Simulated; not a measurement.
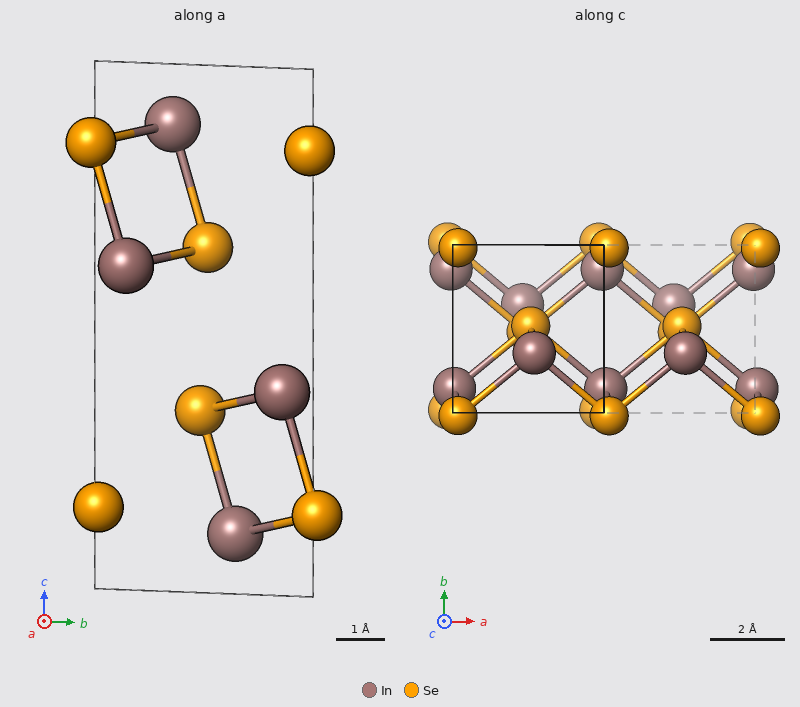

A ball-and-stick rendering, viewed along the a axis and along the c axis. Solid lines give the conventional unit cell, repeated here 2×1×1 times.

InSe, space group P-1 (No. 2), a = 4.11 Å, b = 4.56 Å, c = 11.01 Å, α = 92.19°, β = 92.14°, γ = 90.00°.

The calculation used DFT PBEsol, scalar-relativistic, plane waves, PAW, with 420 eV cutoff, k-points about 0.23 Å⁻¹ apart, Gaussian smearing of 0.05 eV, no spin polarisation.

Predict the gap.

Answer. A semiconductor at this level, with a gap of 0.79 eV on the k-mesh (the true edges may lie between mesh points, so the gap can be somewhat smaller).

How far is the cell from zero pressure?

Answer. The computed pressure is 0.0 GPa, close to zero. The stress isn't hydrostatic: its largest component is 0.7 GPa in size.

The structure was taken from a structure as deposited in the Crystallography Open Database. The cell was then strained or its atoms displaced on purpose. A calculation with the program used it as input.

Time and hardware: a run of the PBEsol single point behind this (8 atoms in its input) took 42 s of wall time on 2 threads of Arm Neoverse V1, with a peak memory of 0.89 GiB. The host was shared, and the program was a development build.
